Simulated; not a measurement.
# CHF3 (trifluoromethane) at 6 levels

We compute a comparison of 6 runs (HF/STO-3G, B3LYP/STO-3G, RPA@PBE/STO-3G, MP2/STO-3G, UMP2/STO-3G, CCSDT(Q)/STO-3G) of CHF3 (trifluoromethane). 

The calculation is run with an electronic-structure code.

40 further runs of the same task are left out: 6 that didn't finish, 34 set aside as unsound or not needed.

**What is known from experiment.**

Trifluoromethane (CHF₃), free molecule: measured properties

The values refer to the CHF₃ molecule in the gas, except for one set of distances and angles taken in the dense fluid. The rotational constant perpendicular to the symmetry axis is 10348.74 MHz, from a compilation of rotational spectroscopy [11]. Reference works give the electric dipole moment as 1.651 D [10], 1.65 D [9] and 5.51 × 10⁻³⁰ C m [8], which are the same value within rounding.

For the geometry, an earlier gas-phase electron diffraction experiment, quoted in a later paper, gave C–F = 1.3284 ± 0.0031 Å, H–C = 1.091 ± 0.014 Å and an F–C–F angle of 108.58 ± 0.44° [6]. A compiled value of that angle is 108.6° [7].

The later paper itself combined neutron and hard X-ray diffraction on the fluid around its critical point, at tens of bar and between about 25 and 60 °C. It found C–F = 1.327 Å and H–C = 1.088 Å, with nonbonded distances of 2.153 Å for F···F and 1.995 Å for H···F [6]. Both bond lengths agree with the electron diffraction results within the uncertainties of the latter. The angles in the fluid, F–C–F = 108.4° and H–C–F = 111.0°, were not refined directly but derived from the maxima of the distance distributions [6]. The H–C–F angle is about half a degree wider than exact threefold symmetry would allow with that F–C–F angle, so the two are better not imposed together on a rigid model.

The compiled first ionisation energy is 13.86 eV [1]. X-ray photoelectron spectroscopy of the free molecule gives core-level binding energies of 299.1 ± 0.2 eV for C 1s, from work of 1970, and 694.1 ± 0.2 eV for F 1s [5]. The mean static polarisability, obtained from the dielectric constant, is 3.97 × 10⁻⁴⁰ C² m² J⁻¹ [8]; it includes the vibrational (atomic) contribution and is therefore larger than a purely electronic polarisability.

Two compiled standard enthalpies of formation of the gas, −697.51 kJ/mol [2] and −695.4 kJ/mol [4], differ by 2.1 kJ/mol. The CF₃ deformation ν₃ is listed at 697 cm⁻¹ [12], an old value but close to the modern one of roughly 700 cm⁻¹.

The remaining values are doubtful. An older compiled heat of formation, −164.5 kcal/mol [3], is some 7 to 9 kJ/mol less negative than the two above. The atomisation enthalpy from the same work, 444.6 kcal/mol [3], is tied to that heat of formation and is therefore likely to be about 2 kcal/mol too small. Zero-point energy, roughly 16 kcal/mol in this molecule, also lowers the atomisation enthalpy relative to a static electronic calculation. The C–F stretching mode ν₂ is listed at 1117 cm⁻¹ [12], an old value well below the modern one of roughly 1140 cm⁻¹, and is a poor reference for a computed frequency.

Sources

[1] a printed reference work, on gas-phase proton affinities and ionisation energies
[2] a printed reference work, on standard thermodynamic data of inorganic and organic substances
[3] a printed reference work, on atomization energies and formation heats of organic molecules
[4] a printed reference work, on standard thermodynamic properties of carbon compounds
[5] a printed reference work, on core-level binding energies of small gas molecules
[6] "The structure of fluid trifluoromethane and methylfluoride" (2000, arXiv:cond-mat/0006157)
[7] a printed reference work, on bond angles and electron pair repulsion in molecules
[8] a printed reference work, on molecular polarisabilities and hyperpolarisabilities of small molecules
[9] a printed reference work, on gas-phase electric dipole moments of small molecules
[10] a printed reference work, on electric dipole moments of small molecules
[11] a printed reference work, on rotational energy levels of symmetric rotor molecules
[12] a printed reference work, on photoelectron spectra of fluoromethanes and halogenated ethane

The runs below aren't set against these values.

### Step 1. Starting point

CHF3: 5 atoms, total charge 0, spin state singlet. As SMILES, `FC(F)F`. The C2–F1 distance was set to 1.997 Å, away from the relaxed value. At this shape a bond of the SMILES string is far longer than usual.

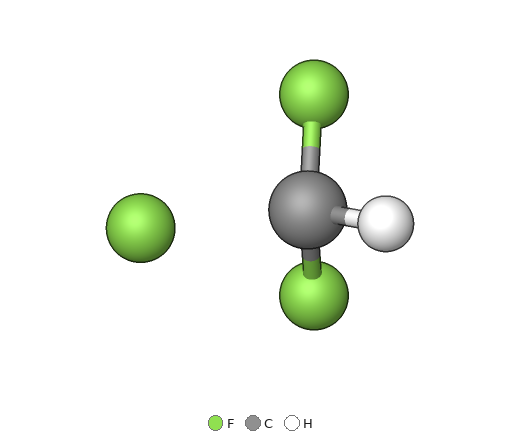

The structure, seen from a chosen angle (fluorine green, carbon grey, hydrogen white).

### Step 2. A single-point energy at HF/STO-3G (run 1)

input.yaml

```yaml
crystal:
  periodic: [false, false, false]
  atoms:
    - {symbol: F, position_ang: [-1.012741, -0.522739, 1.615400]}
    - {symbol: C, position_ang: [0.019500, 0.056360, 0.006820]}
    - {symbol: F, position_ang: [1.047350, -0.773770, -0.157470]}
    - {symbol: F, position_ang: [-0.772570, -0.035090, -1.059420]}
    - {symbol: H, position_ang: [0.374370, 1.082210, 0.130870]}
basis:
  gaussian: {orbitals: STO-3G}
hamiltonian: {xc: hf}
accuracy: high
```

Run with:

```bash
$ dft run input.yaml --threads 1 --pin off --max-ram 3480MiB --events-out events.jsonl --progress --plain --runs-dir runs
```

Standard output:

```text
Warning: RAYON_NUM_THREADS=1 ignored (pool sized by the plan → 1); use --threads N
Functional definition: HF
  name "HF"
  exchange = exact_x
  correlation = 0
381 factors; integrals over basis functions are off by at most 3.5e-8 eV
mean field evaluation 1: about -9022.8680 eV, gradient 3.9e1 eV
mean field evaluation 2: about -9022.9864 eV, gradient 4.0e1 eV
mean field evaluation 4: about -9032.1877 eV, gradient 2.7e0 eV
mean field evaluation 8: about -9032.2192 eV, gradient 3.7e-4 eV
mean field -9032.21918709 eV, -331.9279328675 hartree, gradient 2.7e-8 eV, S^2 0.000000; 0 other end points of the search recorded, 0 dependent functions left out
reference -9032.21918709 eV, -331.9279328675 hartree; 17, 17 occupied and 4, 4 virtual orbitals, 381 factors
Total energy: -9032.21918709 eV, -331.9279328675 hartree
```

Run time: 0.1 s. Hardware: 1 thread of Arm Neoverse V2, shared host.

### Step 3. The energy at B3LYP/STO-3G (run 2)

run.yaml

```yaml
basis:
  gaussian: {orbitals: STO-3G}
crystal:
  periodic: [false, false, false]
  atoms:
    - {symbol: F, position_ang: [-1.012741, -0.522739, 1.615400]}
    - {symbol: C, position_ang: [0.019500, 0.056360, 0.006820]}
    - {symbol: F, position_ang: [1.047350, -0.773770, -0.157470]}
    - {symbol: F, position_ang: [-0.772570, -0.035090, -1.059420]}
    - {symbol: H, position_ang: [0.374370, 1.082210, 0.130870]}
hamiltonian: {xc: {name: B3LYP}}
accuracy: high
```

Run with:

```bash
$ dft run run.yaml --threads 1 --pin off --max-ram 3480MiB --events-out events.jsonl --progress --plain --runs-dir runs
```

Standard output:

```text
Warning: RAYON_NUM_THREADS=1 ignored (pool sized by the plan → 1); use --threads N
Functional definition: B3LYP
  name "B3LYP"
  parameter a0 = 0.2
  parameter ax = 0.72
  parameter ac = 0.81
  exchange = (1 - a0 - ax)*slater_x + ax*b88_x + a0*exact_x
  correlation = (1 - ac)*vwn_rpa_c + ac*lyp_c
381 factors; integrals over basis functions are off by at most 3.5e-8 eV
mean field evaluation 1: about -9062.9109 eV, gradient 3.2e1 eV
mean field evaluation 2: about -8868.1311 eV, gradient 2.9e2 eV
mean field evaluation 4: about -9068.4360 eV, gradient 6.0e0 eV
mean field evaluation 8: about -9068.5620 eV, gradient 3.0e-1 eV
mean field evaluation 16: about -9068.5625 eV, gradient 4.1e-6 eV
mean field -9068.56247119 eV, -333.2635239238 hartree, gradient 1.5e-8 eV, S^2 0.000000; 0 other end points of the search recorded, 0 dependent functions left out
reference -9068.56248970 eV, -333.2635246041 hartree; 17, 17 occupied and 4, 4 virtual orbitals, 381 factors
Total energy: -9068.56248970 eV, -333.2635246041 hartree
```

It took 1 s on 1 thread of Arm Neoverse V2, shared host; peak memory 0.096 GiB.

Runs 3 to 4 aren't shown in full; the table further down has their settings and results.

### Step 4. A single-point energy at UMP2/STO-3G (run 5)

input.yaml, as its differences from that of step 2:

```diff
@@ -1 +1,4 @@
+basis:
+  gaussian:
+    orbitals: STO-3G
 crystal:
@@ -8,5 +11,7 @@
     - {symbol: H, position_ang: [0.374370, 1.082210, 0.130870]}
-basis:
-  gaussian: {orbitals: STO-3G}
-hamiltonian: {xc: hf}
+magnetization:
+  spin_polarized: true
+correlation:
+  method: mp2
+  frozen_orbitals: {C: 1, F: 1, H: 0}
 accuracy: high
```

Run with:

```bash
$ dft run input.yaml --threads 1 --pin off --max-ram 3480MiB --events-out events.jsonl --progress --plain --runs-dir runs
```

Standard output:

```text
Warning: RAYON_NUM_THREADS=1 ignored (pool sized by the plan → 1); use --threads N
[... 4 set-up lines as earlier in the session ...]
381 factors; integrals over basis functions are off by at most 3.5e-8 eV
mean field evaluation 1: about -9022.8680 eV, gradient 2.8e1 eV
mean field evaluation 2: about -9022.9864 eV, gradient 2.8e1 eV
mean field evaluation 4: about -9032.1877 eV, gradient 1.9e0 eV
mean field evaluation 8: about -9032.2191 eV, gradient 7.0e-2 eV
mean field evaluation 16: about -9032.2192 eV, gradient 8.7e-5 eV
mean field evaluation 32: about -9034.1117 eV, gradient 4.1e-4 eV
mean field evaluation 64: about -9034.1401 eV, gradient 6.1e-1 eV
mean field evaluation 96: about -9034.1350 eV, gradient 8.9e-2 eV
mean field -9034.11165586 eV, -331.9974798120 hartree, gradient 3.0e-8 eV, S^2 0.783248; 14 other end points of the search recorded, 0 dependent functions left out
4 core orbitals not correlated: weight in the atoms' cores, before any rotation towards them, 1.000 or more for the frozen orbitals, at most 0.000 for the correlated occupied ones
reference -9034.11165586 eV, -331.9974798120 hartree; 13, 13 occupied and 4, 4 virtual orbitals, 381 factors
second order -2.10269691 eV of doubles, -0.00000000 eV of singles
Total energy: -9036.21435277 eV, -332.0747524983 hartree
```

Run time: 0.36 s. Hardware: 1 thread of Arm Neoverse V2, shared host.

### Step 5. A single-point energy at CCSDT(Q)/STO-3G (run 6)

run.yaml

```yaml
crystal:
  periodic: [false, false, false]
  atoms:
    - symbol: F
      position_ang: [-1.012741, -0.522739, 1.615400]
    - symbol: C
      position_ang: [0.019500, 0.056360, 0.006820]
    - symbol: F
      position_ang: [1.047350, -0.773770, -0.157470]
    - symbol: F
      position_ang: [-0.772570, -0.035090, -1.059420]
    - symbol: H
      position_ang: [0.374370, 1.082210, 0.130870]
basis:
  gaussian:
    orbitals: STO-3G
correlation:
  method: ccsdt_q
  frozen_orbitals: {C: 1, F: 1, H: 0}
accuracy: high
scf:
  omitted_lower_state_checks: [cluster_reference, increment]
```

Run with:

```bash
$ dft run run.yaml --threads 1 --pin off --max-ram 3480MiB --events-out events.jsonl --progress --plain --runs-dir runs
```

Standard output:

```text
Warning: RAYON_NUM_THREADS=1 ignored (pool sized by the plan → 1); use --threads N
[... 11 lines left out ...]
4 core orbitals not correlated: weight in the atoms' cores, before any rotation towards them, 1.000 or more for the frozen orbitals, at most 0.000 for the correlated occupied ones
[... 37 lines left out ...]
WARN: these amplitudes may be one of several solutions (largest doubles amplitude 0.39, level shift 3.69 eV)
Total energy: -9037.86942525 eV, -332.1355752901 hartree
Checks for a lower state left out: cluster_reference, increment
```

Wall time 0.66 s (1 thread of Arm Neoverse V2, shared host).

### Step 6. The series

```
run            level  frozen core orbitals  energy (Eh)  wall time
  1        HF/STO-3G                     –  -331.927933      0.1 s
  2     B3LYP/STO-3G                     –  -333.263525        1 s
  3   RPA@PBE/STO-3G                     4  -332.204521      1.6 s
  4       MP2/STO-3G                     4  -332.071914     0.14 s
  5      UMP2/STO-3G                     4  -332.074752     0.36 s
  6  CCSDT(Q)/STO-3G                     4  -332.135575     0.66 s
```

### Step 7. Results

| quantity | value |
| --- | --- |
| run 6: total energy | -332.13558 Eh |
| run 6: correlation energy (4 core orbitals frozen) | -207.6 mEh |
| run 6: T1 diagnostic | 0.011 |

In words: Below the HF energy at the same shape and in the same basis (STO-3G): MP2 -144.0 mEh; UMP2 -146.8 mEh; CCSDT(Q) -207.6 mEh. Some of these start from another determinant than that one, so these aren't their correlation energies. In runs 4, 6 the log says that unrestricted orbitals would lower the reference, so the values rest on an unstable closed-shell determinant (other closed-shell runs at this shape may share the fault). In runs 1, 2, 3, 4, 5, 6 the basis is minimal, so the values are rough. Spin contamination of the reference: run 5 ⟨S²⟩ = 0.78. Where it is this large, the reference is a mixture of spin states, and values that rest on it are in doubt. All runs together took 3.9 s, the longest 1.6 s.
